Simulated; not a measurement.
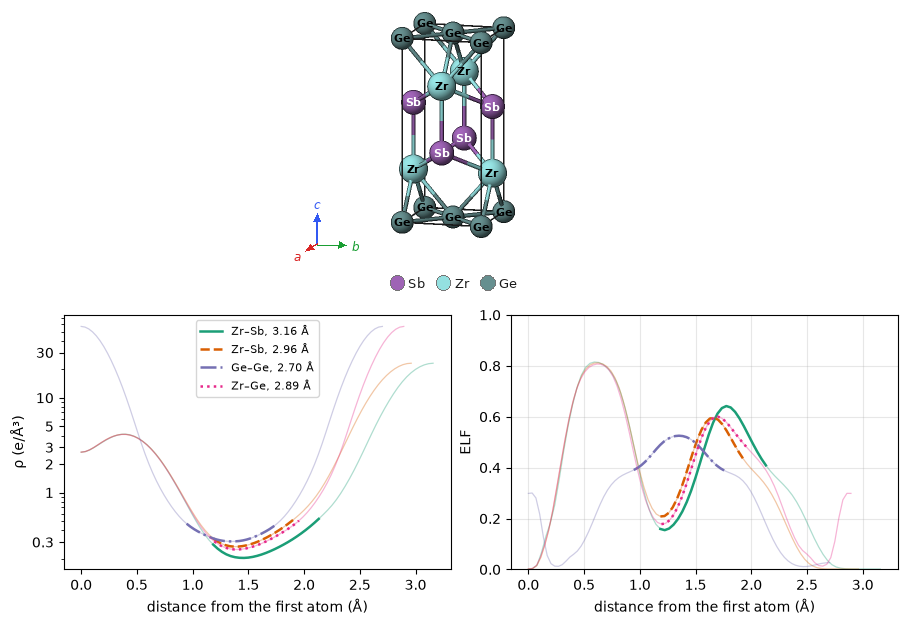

Figure. ZrGeSb. Valence charge density (pseudo) and electron localisation function along straight lines between neighbouring atoms. Thin, pale parts lie inside the atomic spheres. The structure is drawn too.

Space group P4/nmm; a cell that goes back to a database of computed crystals (as listed there, or changed since), not necessarily the ambient phase.

The calculation used Kohn-Sham DFT of a periodic cell, PBE, built-in PAW.

Core electrons are frozen (PAW), and the valence fields are smoothed inside the atomic spheres.

### Compare the contacts.

Zr–Sb (3.16 Å): the density is about 0.21 e/Å³ at the midpoint; the ELF peaks at about 0.65 in the valence shell of Sb, 1.4 Å from its nucleus, and is about 0.45 at the midpoint.
Zr–Sb (2.96 Å): ρ is about 0.28 e/Å³ halfway; the ELF peaks at about 0.60 in the valence shell of Sb, 1.3 Å from its nucleus, and is about 0.45 at the midpoint.
Ge–Ge (2.70 Å): ρ at the midpoint is about 0.3 e/Å³; the ELF reaches about 0.55 near the midpoint.
Zr–Ge (2.89 Å): ρ at the midpoint is about 0.25 e/Å³; the ELF peaks at about 0.60 in the valence shell of Ge, 1.2 Å from its nucleus, and is about 0.40 at the midpoint.

Time and hardware: the PBE single point behind this (6 atoms in its input) took 2.7 s on 2 threads of Intel Xeon 6975P-C (Granite Rapids), with a peak memory of 0.55 GiB. Command: `dft run input.yaml --threads 2 --pin off --max-ram 5120MiB --backend cpu --events-out ev --progress --plain --runs-dir out`. The host was shared, so the time is rough. The program was a development build.
